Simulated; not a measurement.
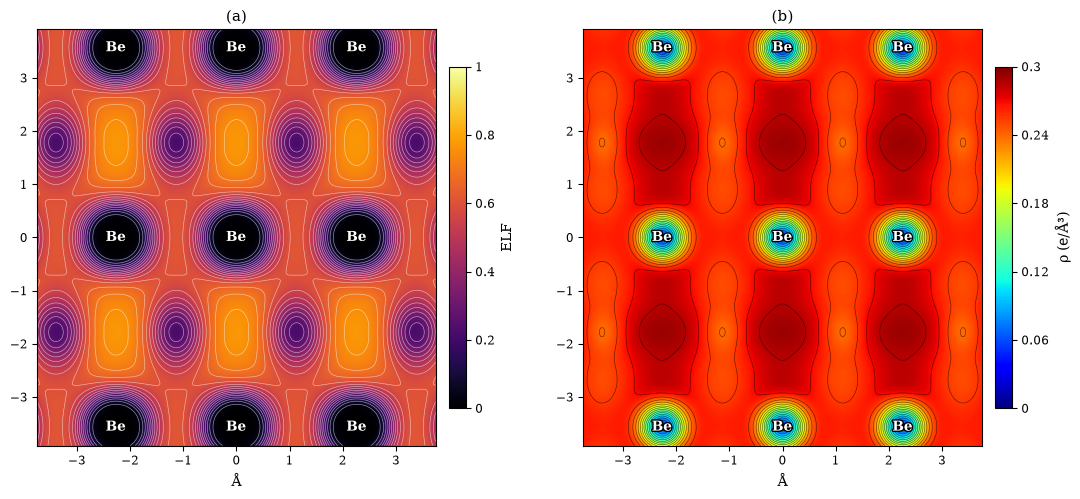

The picture shows: Be. (a) electron localisation function; (b) valence charge density (pseudo) on the (100) plane of the conventional cell.

Space group P6₃/mmc; a cell that goes back to a database of computed crystals (as listed there, or changed since), not necessarily the ambient phase.

Level of theory: DFT PBE, scalar-relativistic, plane waves, PAW.

The density is the valence pseudo-density of a PAW calculation; it isn't the true density close to the nuclei.

**What does the map show?**

The plane passes through Be nuclei.
Atoms just off the plane (Be, 0.7 Å away) can leave unmarked features too.
Be–Be (2.26 Å): ρ is about 0.26 e/Å³ halfway; the ELF peaks at about 0.60 between the atoms.
Between the atoms the lowest density in this plane is 0.25 e/Å³.
The ELF has a maximum of about 0.75 in the space between the atoms, on no atom or two-centre bond.

Run time: the PBE cell relaxation behind this (2 atoms in its input) took 17 s (wall time) on one thread (processor not recorded). The command was `dft run input.yaml --threads 1 --pin off --max-ram 1331MiB --backend cpu --events-out ev --progress --plain --runs-dir out`. The program was a development build.
